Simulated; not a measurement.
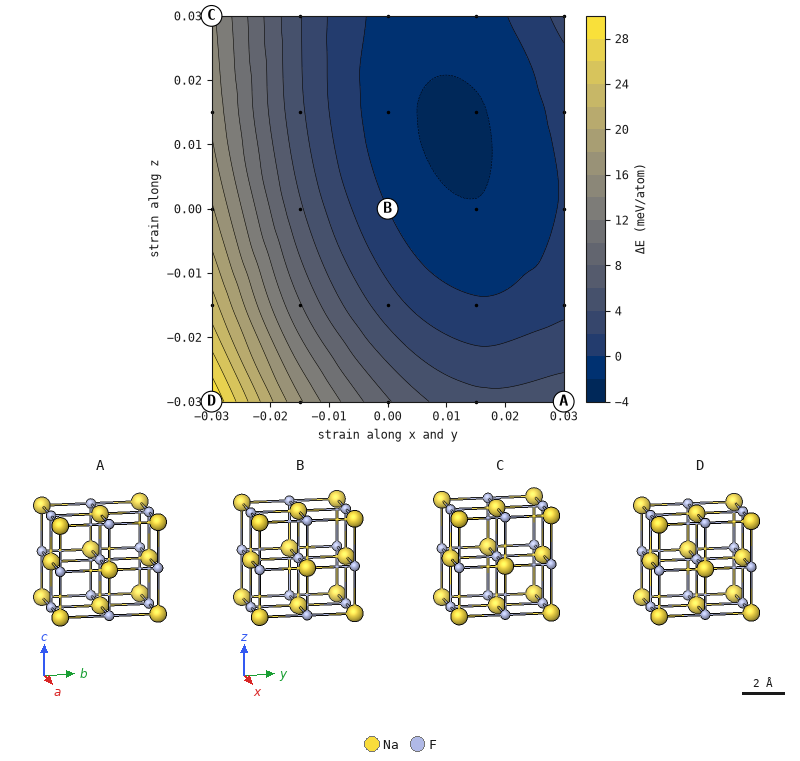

Solid NaF (Fm-3m): the cell is strained equally along x and y and separately along z, with the atoms kept at their fractional coordinates. x, y and z are the Cartesian axes of the input. The map is interpolated between the computed points (dots). The lettered frames are marked on it. Style: ball-and-stick. Shown: the conventional cell (4 times the calculation's cell), slightly off an axis. Lengths and directions refer to the drawn axes.

All numbers below come from an electronic-structure code, DFT PBE, scalar-relativistic, plane waves, PAW. (plane-wave cutoff 420 eV; k-point mesh 8 × 8 × 8; occupations gaussian; smearing width 0.05 eV; no spin polarisation). Energies (free energies at the smearing named) are counted from the cell as listed in its source, which wasn't relaxed.

What does the map show?

Answer. In pairs of (strain along x and y; strain along z): the lowest computed point lies at (0.015, 0.015) (−2.2 meV/atom), the highest at (−0.030, −0.030) (30.0 meV/atom). The valley is tilted: raising the in-plane strain is made harder by raising the strain along z. Over the ranges scanned the energy rises more along the first axis, the in-plane strain. The pressure runs from −2.1 GPa at (0.030, 0.030) to 7.5 GPa at (−0.030, −0.030). The frames lie at A (0.030, −0.030): 5.1 meV/atom, B (0.000, 0.000): 0.0 meV/atom, C (−0.030, 0.030): 14.5 meV/atom, D (−0.030, −0.030): 30.0 meV/atom.

Run times: 25 of the runs behind this (PBE single point; inputs of 2 atoms) needed 0.76 to 1.6 s of wall time each (median 1.2 s), on one thread of Arm Neoverse V1. Launch command: `dft run input.yaml --threads 1 --pin off --max-ram 2560MiB --backend cpu --events-out ev --progress --plain --runs-dir out`. The hosts were shared with other jobs. The program was a development build.
